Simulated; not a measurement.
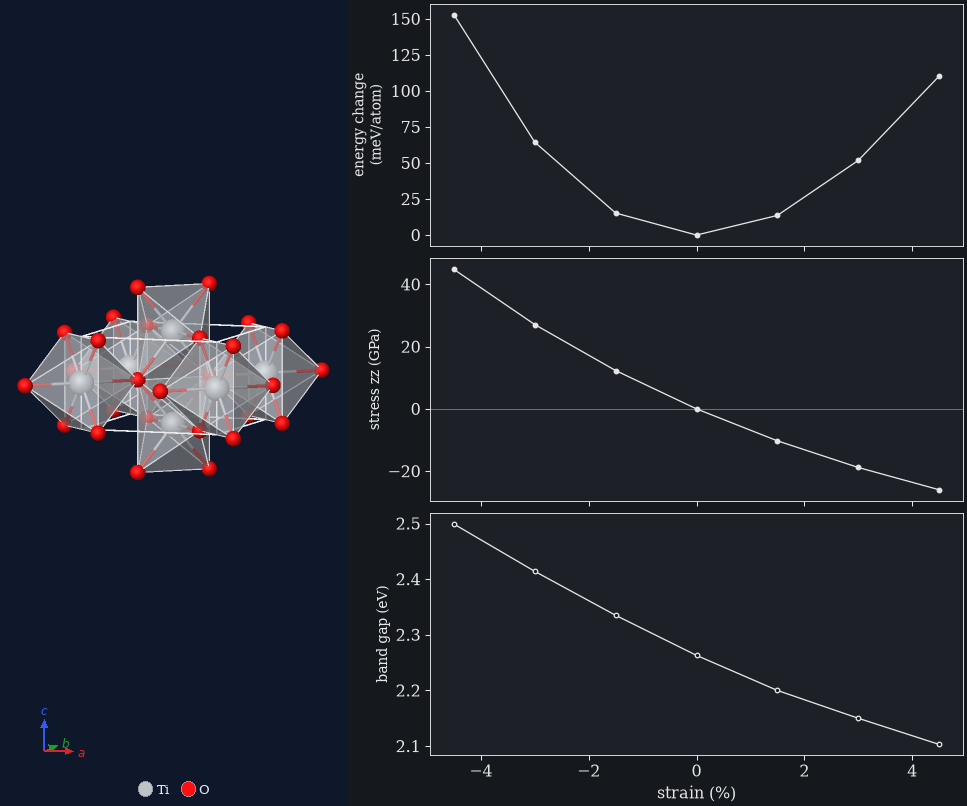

The picture above shows the energy change, stress zz and band gap against strain for TiO₂, space group P4_2/mnm (No. 136). The cell is drawn beside the plot.

Cell as given: a = 4.640 Å, b = 4.640 Å, c = 3.006 Å, α = 90.00°, β = 90.00°, γ = 90.00°; 6 atoms.

Method: energy, stress and cell of a relaxed crystal along a series of strains, atoms and what the cell freedom names relaxed within the symmetry; stress is positive in compression; plane waves with PAW datasets, Γ-centred k mesh; energies extrapolated to zero smearing. Level: PBE+U, no spin polarisation. Hubbard U_eff: Ti d 4 eV.

- wave cutoff: 420 eV
- k mesh: 6×6×10
- occupations: Gaussian
- smearing width: 0.02 eV
- strain kind: isotropic
- cell freedom: cell held, all vectors scaled

Q: Does the undistorted structure sit at the bottom of the curve?

A: Yes: the energy rises on both sides of the starting structure, which is therefore a minimum along this path.

Q: What does the stress zz do across the range?

A: It falls from 44.82 GPa at strain −4.5 % to −25.96 GPa at 4.5 %, and changes sign near 0.0 %.

Wall times with 6 atoms in the input: PBE+U single point, 9.8 s; PBE+U relaxation (6 runs), 25 to 32 s each. They ran on one thread of Arm Neoverse V2. The times give a sense of scale, and aren't a controlled comparison. The hosts were shared, so the times are rough. The program was a development build.
